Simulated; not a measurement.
Run report: Nb2O5, molecular dynamics (part 1 of 3)

The run: molecular dynamics of Nb2O5 (14 atoms in the cell). Method and program: DFT, r2SCAN, plane waves, PAW.

The structure derives from a Materials Project entry. The run did not end well. The geometry comes from this level: r2SCAN. It belongs to a series of runs on one base structure; here: NVT, Nosé–Hoover thermostat at 600 K. Figures and captions count atoms from 1; the log counts them from 0 in places.

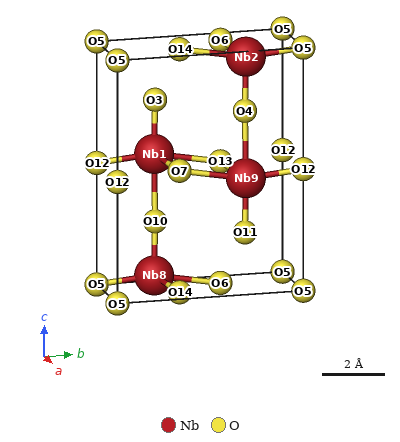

**Figure 1.** The input geometry (ball-and-stick view of the reduced cell, seen slightly off an axis; atoms are numbered from 1 in the order of the input).

**The input**
```yaml
crystal:
  lattice:
    - [6.4472969612, -1.9119269692, 0.0076665188]
    - [6.4472969612, 1.9119269692, 0.0076665188]
    - [-0.1071439109, 0.0, 7.9645129609]
  atoms:
    - { symbol: Nb, position: [0.8536493364, 0.8536493364, 0.4667428351] }
    - { symbol: Nb, position: [0.1463506636, 0.1463506636, 0.0332571649] }
    - { symbol: O, position: [0.8512226917, 0.8512226917, 0.2439680555] }
    - { symbol: O, position: [0.1487773083, 0.1487773083, 0.2560319445] }
    - { symbol: O, position: [0.0, 0.0, 0.0] }
    - { symbol: O, position: [0.6847881185, 0.6847881185, 0.0019964724] }
    - { symbol: O, position: [0.3152118815, 0.3152118815, 0.4980035276] }
    - { symbol: Nb, position: [0.8536493364, 0.8536493364, 0.9667428351] }
    - { symbol: Nb, position: [0.1463506636, 0.1463506636, 0.5332571649] }
    - { symbol: O, position: [0.8512226917, 0.8512226917, 0.7439680555] }
    - { symbol: O, position: [0.1487773083, 0.1487773083, 0.7560319445] }
    - { symbol: O, position: [0.0, 0.0, 0.5] }
    - { symbol: O, position: [0.6847881185, 0.6847881185, 0.5019964724] }
    - { symbol: O, position: [0.3152118815, 0.3152118815, 0.9980035276] }
kpoints:
  mp_grid: { grid: [4, 4, 2] }
hamiltonian:
  xc: r2scan
scf:
  occupations: { method: fermi_dirac, width: 0.052 }
md:
  ensemble: nvt_nose_hoover
  temperature: 600
  timestep: 2.0
  n_steps: 30
  initial_velocities: maxwell_boltzmann
  seed: 837
```

Launch command:
```bash
dft run input.yaml --threads 4 --pin off --max-ram 4608MiB --backend cpu --events-out ev --progress --plain --runs-dir out
```

**Output**
```
Warning: md: disabling space-group detection — thermal motion breaks the input geometry's symmetry, so no spatial operation reduces the k-mesh or symmetrises the density; time reversal is kept, so that k and −k are solved as one point where they differ and the mesh holds both, and exact exchange and, on two spinor components, a DFT+U term hold to it where the run has them: on two components no moment then forms, and a state that bears one, which a typed moment (crystal.atoms[].spin; refused beside efield: under a hybrid functional) reaches, can lie lower, under hf by electronvolts; crystal.symmetry.detect: false (a key that needs symmetry detection or time reversal refuses this as the deck is read) with time_reversal: false beside it drops time reversal too
Engine: dft, aarch64-unknown-linux-gnu
Pseudopotentials: kind: paw
Pseudopotential: Nb, paw, valence charge 13, recommended cutoff 500 eV (meta_gga), Nb.paw
Pseudopotential: O, paw, valence charge 6, recommended cutoff 500 eV (meta_gga), O.paw
Functional definition: r2SCAN
  parameter k0 = 0.174
  parameter k1 = 0.065
  parameter a1 = 4.9479
  exchange = r2scan_x(k0 = k0, k1 = k1, a1 = a1)
  correlation = r2scan_c
Crystal: 14 atoms, lattice volume = 196.356 Å³
Basis set: ecut = 500 eV, 4965 PW (Γ), exchange–correlation on 200×200×240 points (64 copies of the dense FFT grid, shifted against one another)
Bands: 70, of which v1, the nominal top of the filled ones, is band 56 counted from 1 (55 counted from 0)
Symmetry: 1 space group operations
k-points: 20 of 32 (time reversal used)
Non-local potential: Nb, projectors of the file, l = 0: 3, l = 1: 2, l = 2: 2, l = 3: 1
Non-local potential: O, projectors of the file, l = 0: 2, l = 1: 2, l = 2: 1
PAW form: soft (Blöchl's): semilocal exchange-correlation on the pseudo side does not see the compensation charge
PAW frozen core: Nb, regenerated for the run's functional (the file was generated under x = pbe(κ = 0.804, μ = 0.2195149727645171), c = pbe(β = 0.06672455060314922))
PAW frozen core: O, regenerated for the run's functional (the file was generated under x = pbe(κ = 0.804, μ = 0.2195149727645171), c = pbe(β = 0.06672455060314922))
PAW one-centre angular grid: Nb, 590 points (default); XC on 160 Gauss nodes
PAW one-centre angular grid: O, 302 points (default); XC on 160 Gauss nodes
Initial density: superposition of atomic densities (neutral atoms: chi_scale 0, normalization atom), corrected by the library's trained network
Initial wavefunctions: pseudopotential atomic-orbital guess
Functional: x = r2scan, c = r2scan; τ floored in thin density (d = 2e-4 eV/Å³)
SCF iter   1: F=—  HF=-23954.664081 eV  |F-HF|=—  |Δ(HF+E_count)|=         —  Δρ=1.65e-2  dr2=7.11e-1  dr2_τ=1.05e0  ethr=1.77e-3  ⟨swp⟩=6.0  Hψ=5181  notcnv=0  defer=3
preconditioner: auto → Resta (q_TF=auto, 2.485 Å⁻¹)  ε∞=5.1  [insulator: Δε(μ)=3.070 eV  Ē_g=11.712 eV  σ=0.052 eV  W_gap=1.00  n_scr=54 (ndim 8)  ℏωp=23.7 eV  f_vac=0.161  D(μ)=0.00/eV (n_scr^D=0)  ε∞_Penn≈5.1]
SCF iter   2: F=—  HF=-23954.649233 eV  |F-HF|=—  |Δ(HF+E_count)|=   1.48e-2  Δρ=8.09e-3  dr2=5.00e-2  dr2_τ=4.49e-2  ethr=6.35e-4  ⟨swp⟩=2.0  Hψ=2350  notcnv=0  defer=180
SCF iter   3: F=—  HF=-23954.644356 eV  |F-HF|=—  |Δ(HF+E_count)|=   4.88e-3  Δρ=3.21e-3  dr2=1.26e-2  dr2_τ=1.24e-3  ethr=4.46e-5  ⟨swp⟩=2.0  Hψ=2021  notcnv=0  defer=80
automatic band count: iteration 3 solves 65 bands in place of 70: the levels show a gap, and the empty bands left out lie too high to hold charge; the band table lists the bands solved (type scf.n_extra_bands for more)
SCF iter   4: F=—  HF=-23954.643828 eV  |F-HF|=—  |Δ(HF+E_count)|=   5.28e-4  Δρ=1.42e-3  dr2=2.59e-3  dr2_τ=3.27e-4  ethr=1.12e-5  ⟨swp⟩=2.1  Hψ=1915  notcnv=0  defer=80
SCF iter   5: F=—  HF=-23954.643713 eV  |F-HF|=—  |Δ(HF+E_count)|=   1.15e-4  Δρ=3.29e-4  dr2=1.64e-4  dr2_τ=2.52e-5  ethr=2.31e-6  ⟨swp⟩=2.0  Hψ=1845  notcnv=0  defer=80
SCF iter   6: F=—  HF=-23954.643808 eV  |F-HF|=—  |Δ(HF+E_count)|=   9.50e-5  Δρ=9.00e-5  dr2=2.55e-5  dr2_τ=1.99e-6  ethr=1.46e-7  ⟨swp⟩=3.0  Hψ=2428  notcnv=0  defer=80
SCF iter   7: F=—  HF=-23954.643801 eV  |F-HF|=—  |Δ(HF+E_count)|=   6.55e-6  Δρ=5.84e-5  dr2=6.76e-6  dr2_τ=7.75e-7  ethr=2.27e-8  ⟨swp⟩=2.0  Hψ=1964  notcnv=0  defer=80
SCF iter   8: F=—  HF=-23954.644043 eV  |F-HF|=—  |Δ(HF+E_count)|=   2.42e-4  Δρ=1.74e-5  dr2=7.56e-7  dr2_τ=9.79e-8  ethr=6.03e-9  ⟨swp⟩=2.0  Hψ=2014  notcnv=0  defer=80
SCF iter   9: F=—  HF=-23954.644044 eV  |F-HF|=—  |Δ(HF+E_count)|=   4.06e-7  Δρ=4.01e-6  dr2=5.92e-8  dr2_τ=2.92e-9  ethr=6.75e-10  ⟨swp⟩=2.0  Hψ=1802  notcnv=0  defer=80
SCF iter  10: F=-23954.644044 eV  HF=-23954.644044 eV  |F-HF|=5.93e-9  |Δ(HF+E_count)|=   1.19e-7  Δρ=2.15e-6  dr2=1.29e-8  dr2_τ=1.01e-9  ethr=1.25e-11  ⟨swp⟩=4.0  Hψ=4382  notcnv=0
SCF 1 converged in 10 iterations: F = -23954.644044 eV  dr2 = 1.29e-8
  greatest PAW one-centre occupation: 1.001 electrons in one spin orbital (limit 2), on the Nb atom at site 8 (counted from 0), in its partial waves of l = 0
md step     0: t =     0.00 fs  T =   600.0 K  F+E_penalty+E_count = -23954.64404370 eV  E_kin = 1.008228 eV  conserved = -23953.63581571 eV  (10 SCF iters)
Initial density: handed on by an earlier stage of this run
Initial wavefunctions: those handed on with the density
iter 1 solved again at ethr=1.41e-5 eV; its pass at ethr=3.10e-3 eV (dr2=1.58e-2 eV) is discarded
SCF iter   1: F=—  HF=-23954.594682 eV  |F-HF|=—  |Δ(HF+E_count)|=         —  Δρ=2.77e-3  dr2=1.78e-2  dr2_τ=1.59e-1  ethr=1.41e-5  ⟨swp⟩=2.2  Hψ=7219  notcnv=0
automatic band count: iteration 1 solves 65 bands in place of 70: the levels show a gap, and the empty bands left out lie too high to hold charge; the band table lists the bands solved (type scf.n_extra_bands for more)
preconditioner: auto → Resta (q_TF=auto, 2.485 Å⁻¹)  ε∞=5.8  [insulator: Δε(μ)=2.691 eV  Ē_g=10.797 eV  σ=0.052 eV  W_gap=1.00  n_scr=54 (ndim 8)  ℏωp=23.7 eV  f_vac=0.163  D(μ)=0.00/eV (n_scr^D=0)  ε∞_Penn≈5.8]
SCF iter   2: F=—  HF=-23954.612086 eV  |F-HF|=—  |Δ(HF+E_count)|=   1.74e-2  Δρ=1.66e-3  dr2=4.02e-3  dr2_τ=6.24e-4  ethr=1.41e-5  ⟨swp⟩=2.5  Hψ=2696  notcnv=0  defer=2
SCF iter   3: F=—  HF=-23954.611713 eV  |F-HF|=—  |Δ(HF+E_count)|=   3.72e-4  Δρ=8.15e-4  dr2=1.54e-3  dr2_τ=1.80e-4  ethr=3.59e-6  ⟨swp⟩=2.0  Hψ=1975  notcnv=0  defer=2
SCF iter   4: F=—  HF=-23954.611587 eV  |F-HF|=—  |Δ(HF+E_count)|=   1.26e-4  Δρ=2.27e-4  dr2=8.98e-5  dr2_τ=1.42e-5  ethr=1.38e-6  ⟨swp⟩=2.0  Hψ=1855  notcnv=0  defer=2
SCF iter   5: F=—  HF=-23954.611614 eV  |F-HF|=—  |Δ(HF+E_count)|=   2.65e-5  Δρ=1.05e-4  dr2=2.95e-5  dr2_τ=2.71e-6  ethr=8.02e-8  ⟨swp⟩=2.0  Hψ=1983  notcnv=0  defer=2
SCF iter   6: F=—  HF=-23954.611617 eV  |F-HF|=—  |Δ(HF+E_count)|=   3.22e-6  Δρ=6.70e-5  dr2=1.06e-5  dr2_τ=1.33e-6  ethr=2.63e-8  ⟨swp⟩=2.0  Hψ=1983  notcnv=0  defer=2
SCF iter   7: F=—  HF=-23954.611860 eV  |F-HF|=—  |Δ(HF+E_count)|=   2.43e-4  Δρ=1.72e-5  dr2=1.10e-6  dr2_τ=4.06e-8  ethr=9.45e-9  ⟨swp⟩=2.0  Hψ=1983  notcnv=0  defer=2
SCF iter   8: F=—  HF=-23954.611860 eV  |F-HF|=—  |Δ(HF+E_count)|=   7.71e-7  Δρ=1.64e-5  dr2=5.95e-7  dr2_τ=6.61e-8  ethr=9.79e-10  ⟨swp⟩=2.0  Hψ=2040  notcnv=0  defer=2
SCF iter   9: F=—  HF=-23954.611860 eV  |F-HF|=—  |Δ(HF+E_count)|=   1.56e-8  Δρ=4.08e-6  dr2=4.04e-8  dr2_τ=3.33e-9  ethr=5.32e-10  ⟨swp⟩=2.0  Hψ=2022  notcnv=0  defer=2
SCF iter  10: F=—  HF=-23954.611860 eV  |F-HF|=—  |Δ(HF+E_count)|=   5.17e-8  Δρ=2.57e-6  dr2=1.45e-8  dr2_τ=1.46e-9  ethr=1.25e-11  ⟨swp⟩=4.0  Hψ=4366  notcnv=0
SCF iter  11: F=-23954.611860 eV  HF=-23954.611860 eV  |F-HF|=1.89e-10  |Δ(HF+E_count)|=   4.66e-9  Δρ=1.34e-6  dr2=4.19e-9  dr2_τ=4.38e-10  ethr=1.25e-11  ⟨swp⟩=4.0  Hψ=4032  notcnv=0
SCF 2 converged in 11 iterations: F = -23954.611860 eV  dr2 = 4.19e-9
  greatest PAW one-centre occupation: 1.001 electrons in one spin orbital (limit 2), on the Nb atom at site 7 (counted from 0), in its partial waves of l = 0
md step     1: t =     2.00 fs  T =   581.3 K  F+E_penalty+E_count = -23954.61186048 eV  E_kin = 0.976878 eV  conserved = -23953.63498543 eV  (11 SCF iters)
[... from here on the SCF iterations and repeated set-up lines of each step are left out, up to the last step ...]
SCF 3 converged in 11 iterations: F = -23954.527851 eV  dr2 = 4.03e-9
md step     2: t =     4.00 fs  T =   532.3 K  F+E_penalty+E_count = -23954.52785076 eV  E_kin = 0.894500 eV  conserved = -23953.63338388 eV  (11 SCF iters)
SCF 4 converged in 11 iterations: F = -23954.416631 eV  dr2 = 2.29e-9
md step     3: t =     6.00 fs  T =   467.2 K  F+E_penalty+E_count = -23954.41663103 eV  E_kin = 0.785101 eV  conserved = -23953.63166753 eV  (11 SCF iters)
SCF 5 converged in 11 iterations: F = -23954.305173 eV  dr2 = 2.08e-9
md step     4: t =     8.00 fs  T =   401.8 K  F+E_penalty+E_count = -23954.30517262 eV  E_kin = 0.675140 eV  conserved = -23953.63038894 eV  (11 SCF iters)
SCF 6 converged in 6 iterations: F = -23954.213945 eV  dr2 = 9.51e-9
md step     5: t =    10.00 fs  T =   348.0 K  F+E_penalty+E_count = -23954.21394469 eV  E_kin = 0.584823 eV  conserved = -23953.62983091 eV  (6 SCF iters)
SCF 7 converged in 5 iterations: F = -23954.152217 eV  dr2 = 5.57e-9
md step     6: t =    12.00 fs  T =   311.5 K  F+E_penalty+E_count = -23954.15221670 eV  E_kin = 0.523453 eV  conserved = -23953.62996925 eV  (5 SCF iters)
SCF 8 converged in 5 iterations: F = -23954.118213 eV  dr2 = 2.73e-9
md step     7: t =    14.00 fs  T =   291.3 K  F+E_penalty+E_count = -23954.11821283 eV  E_kin = 0.489505 eV  conserved = -23953.63056351 eV  (5 SCF iters)
SCF 9 converged in 4 iterations: F = -23954.102786 eV  dr2 = 9.81e-9
md step     8: t =    16.00 fs  T =   282.2 K  F+E_penalty+E_count = -23954.10278639 eV  E_kin = 0.474153 eV  conserved = -23953.63130692 eV  (4 SCF iters)
SCF 10 converged in 4 iterations: F = -23954.094327 eV  dr2 = 9.40e-9
md step     9: t =    18.00 fs  T =   277.4 K  F+E_penalty+E_count = -23954.09432672 eV  E_kin = 0.466067 eV  conserved = -23953.63193294 eV  (4 SCF iters)
SCF 11 converged in 10 iterations: F = -23954.083160 eV  dr2 = 1.32e-8
md step    10: t =    20.00 fs  T =   271.2 K  F+E_penalty+E_count = -23954.08316012 eV  E_kin = 0.455770 eV  conserved = -23953.63224629 eV  (10 SCF iters)
SCF 12 converged in 5 iterations: F = -23954.064728 eV  dr2 = 1.06e-8
md step    11: t =    22.00 fs  T =   261.1 K  F+E_penalty+E_count = -23954.06472798 eV  E_kin = 0.438793 eV  conserved = -23953.63213945 eV  (5 SCF iters)
SCF 13 converged in 4 iterations: F = -23954.041154 eV  dr2 = 1.17e-8
md step    12: t =    24.00 fs  T =   248.3 K  F+E_penalty+E_count = -23954.04115443 eV  E_kin = 0.417202 eV  conserved = -23953.63164698 eV  (4 SCF iters)
SCF 14 converged in 5 iterations: F = -23954.020414 eV  dr2 = 3.91e-9
md step    13: t =    26.00 fs  T =   237.3 K  F+E_penalty+E_count = -23954.02041373 eV  E_kin = 0.398714 eV  conserved = -23953.63101187 eV  (5 SCF iters)
SCF 15 converged in 5 iterations: F = -23954.012327 eV  dr2 = 3.25e-9
md step    14: t =    28.00 fs  T =   233.7 K  F+E_penalty+E_count = -23954.01232705 eV  E_kin = 0.392763 eV  conserved = -23953.63064524 eV  (5 SCF iters)
SCF 16 converged in 5 iterations: F = -23954.022268 eV  dr2 = 3.59e-9
md step    15: t =    30.00 fs  T =   240.7 K  F+E_penalty+E_count = -23954.02226833 eV  E_kin = 0.404446 eV  conserved = -23953.63088999 eV  (5 SCF iters)
SCF 17 converged in 4 iterations: F = -23954.046167 eV  dr2 = 1.09e-8
md step    16: t =    32.00 fs  T =   255.8 K  F+E_penalty+E_count = -23954.04616696 eV  E_kin = 0.429805 eV  conserved = -23953.63171940 eV  (4 SCF iters)
SCF 18 converged in 5 iterations: F = -23954.071173 eV  dr2 = 4.55e-9
md step    17: t =    34.00 fs  T =   271.7 K  F+E_penalty+E_count = -23954.07117305 eV  E_kin = 0.456527 eV  conserved = -23953.63265320 eV  (5 SCF iters)
SCF 19 converged in 5 iterations: F = -23954.082987 eV  dr2 = 9.85e-9
md step    18: t =    36.00 fs  T =   280.3 K  F+E_penalty+E_count = -23954.08298691 eV  E_kin = 0.470934 eV  conserved = -23953.63305147 eV  (5 SCF iters)
SCF 20 converged in 4 iterations: F = -23954.075445 eV  dr2 = 1.37e-8
md step    19: t =    38.00 fs  T =   278.0 K  F+E_penalty+E_count = -23954.07544499 eV  E_kin = 0.467109 eV  conserved = -23953.63257701 eV  (4 SCF iters)
iter 1 solved again at ethr=1.29e-5 eV; its pass at ethr=3.10e-3 eV (dr2=1.44e-2 eV) is discarded
SCF iter   1: F=—  HF=-23954.050912 eV  |F-HF|=—  |Δ(HF+E_count)|=         —  Δρ=2.22e-3  dr2=1.36e-2  dr2_τ=8.96e-2  ethr=1.29e-5  ⟨swp⟩=1.1  Hψ=5139  notcnv=0
automatic band count: iteration 1 solves 65 bands in place of 70: the levels show a gap, and the empty bands left out lie too high to hold charge; the band table lists the bands solved (type scf.n_extra_bands for more)
preconditioner: auto → Resta (q_TF=auto, 2.485 Å⁻¹)  ε∞=5.8  [insulator: Δε(μ)=2.881 eV  Ē_g=10.864 eV  σ=0.052 eV  W_gap=1.00  n_scr=54 (ndim 8)  ℏωp=23.7 eV  f_vac=0.167  D(μ)=0.00/eV (n_scr^D=0)  ε∞_Penn≈5.8]
SCF iter   2: F=—  HF=-23954.055672 eV  |F-HF|=—  |Δ(HF+E_count)|=   4.76e-3  Δρ=1.23e-3  dr2=2.54e-3  dr2_τ=4.10e-4  ethr=1.21e-5  ⟨swp⟩=2.0  Hψ=2150  notcnv=0
SCF iter   3: F=—  HF=-23954.055375 eV  |F-HF|=—  |Δ(HF+E_count)|=   2.97e-4  Δρ=6.08e-4  dr2=8.86e-4  dr2_τ=1.02e-4  ethr=2.26e-6  ⟨swp⟩=2.0  Hψ=1999  notcnv=0
SCF iter   4: F=—  HF=-23954.055287 eV  |F-HF|=—  |Δ(HF+E_count)|=   8.80e-5  Δρ=1.78e-4  dr2=4.97e-5  dr2_τ=8.53e-6  ethr=7.91e-7  ⟨swp⟩=2.1  Hψ=1882  notcnv=0
SCF iter   5: F=—  HF=-23954.055297 eV  |F-HF|=—  |Δ(HF+E_count)|=   9.74e-6  Δρ=7.55e-5  dr2=1.29e-5  dr2_τ=1.44e-6  ethr=4.44e-8  ⟨swp⟩=2.0  Hψ=2000  notcnv=0
SCF iter   6: F=—  HF=-23954.055545 eV  |F-HF|=—  |Δ(HF+E_count)|=   2.49e-4  Δρ=4.04e-5  dr2=3.54e-6  dr2_τ=4.65e-7  ethr=1.16e-8  ⟨swp⟩=2.0  Hψ=2010  notcnv=0
SCF iter   7: F=—  HF=-23954.055545 eV  |F-HF|=—  |Δ(HF+E_count)|=   1.03e-7  Δρ=1.22e-5  dr2=3.91e-7  dr2_τ=2.78e-8  ethr=3.16e-9  ⟨swp⟩=2.0  Hψ=1987  notcnv=0
SCF iter   8: F=—  HF=-23954.055546 eV  |F-HF|=—  |Δ(HF+E_count)|=   1.94e-7  Δρ=1.03e-5  dr2=1.99e-7  dr2_τ=2.56e-8  ethr=3.49e-10  ⟨swp⟩=2.0  Hψ=2080  notcnv=0
SCF iter   9: F=-23954.055546 eV  HF=-23954.055546 eV  |F-HF|=8.88e-9  |Δ(HF+E_count)|=   1.28e-8  Δρ=2.33e-6  dr2=1.26e-8  dr2_τ=9.93e-10  ethr=1.25e-11  ⟨swp⟩=3.0  Hψ=5388  notcnv=0
SCF 21 converged in 9 iterations: F = -23954.055546 eV  dr2 = 1.26e-8
md step    20: t =    40.00 fs  T =   268.8 K  F+E_penalty+E_count = -23954.05554563 eV  E_kin = 0.451717 eV  conserved = -23953.63146011 eV  (9 SCF iters)
SCF iter   1: F=—  HF=-23954.039707 eV  |F-HF|=—  |Δ(HF+E_count)|=         —  Δρ=4.29e-5  dr2=2.49e-6  dr2_τ=2.33e-5  ethr=1.96e-8  ⟨swp⟩=3.1  Hψ=3526  notcnv=0  defer=58
```

The r2SCAN dynamics run behind this (14 atoms in its input) was stopped at its time limit after 7.6 min of wall time on 4 threads of Arm Neoverse N1, with a peak memory of 1.3 GiB. The host was shared with other jobs. The program was a development build.
